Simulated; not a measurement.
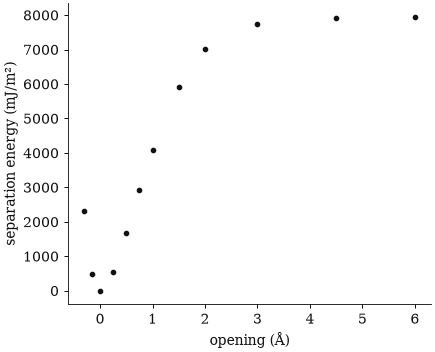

Plotted: separation energy against opening for AlN, space group F-43m (No. 216).

The given structure:
```
CELL_PARAMETERS angstrom
2.18399 -2.18399 0.00000
2.18399 0.00000 -2.18399
8.73597 8.73597 8.73597
ATOMIC_POSITIONS crystal
Al 0.66667 0.66667 0.06247
Al 0.00000 0.00000 0.89580
Al 0.33333 0.33333 0.22913
Al 0.66667 0.66667 0.56247
Al 0.00000 0.00000 0.39580
Al 0.33333 0.33333 0.72913
N 0.66667 0.66667 0.43747
N 0.00000 0.00000 0.27080
N 0.33333 0.33333 0.60413
N 0.66667 0.66667 0.93747
N 0.00000 0.00000 0.77080
N 0.33333 0.33333 0.10413
```

Computed with an electronic-structure code: rigid opening of a crystal across a plane by lengthening cell vector c along the normal, one cut a cell, unrelaxed, by plane-wave density functional theory with PAW datasets, free energies less that of the undisturbed cell; scalar-relativistic. Level: PBE, no spin polarisation.

- wave cutoff: 420 eV
- k mesh: 8×8×2
- occupations: Gaussian
- smearing width: 0.05 eV
- k shift: (0, 0, 0) (mesh steps)
- start: as given
- height of the cut: 0 (fraction of cell vector c)

From this curve and the settings, what does the calculation give for the traction and gap on the k mesh at the same points?

The traction goes from −188 GPa at opening −0.30 Å to 0 GPa at 6.00 Å, not monotonically, with a high of 50 GPa at 0.50 Å. The gap on the k mesh is closed at 5 of the 12 points and is largest, 3.326 eV, at 0.00 Å.

```
opening (Å)  traction (GPa)  gap on the k mesh (eV)
      -0.30            -188                   2.845
      -0.15             -68                   3.140
       0.00              -5                   3.326
       0.25              39                   2.725
       0.50              50                   1.959
       0.75              49                   1.290
       1.00              44                   0.738
       1.50              29                   0.000
       2.00              15                   0.000
       3.00               2                   0.000
       4.50               0                   0.000
       6.00               0                   0.000
```

Keep in mind: gap closes along the scan on a mesh chosen for the insulator; no spin polarisation, a magnetic state may lie lower; reference crystal is not relaxed.

Timing: 12 of the runs behind this (PBE single point; inputs of 12 atoms) took 2.5 to 11 s of wall time each (median 3.5 s), on 2 threads of Intel Xeon Platinum 8488C (Sapphire Rapids). Launch command: `dft run input.yaml --threads 2 --pin off --max-ram 5120MiB --backend cpu --events-out ev --progress --plain --runs-dir out`. The hosts were shared, so the times are rough. The program was a development build.
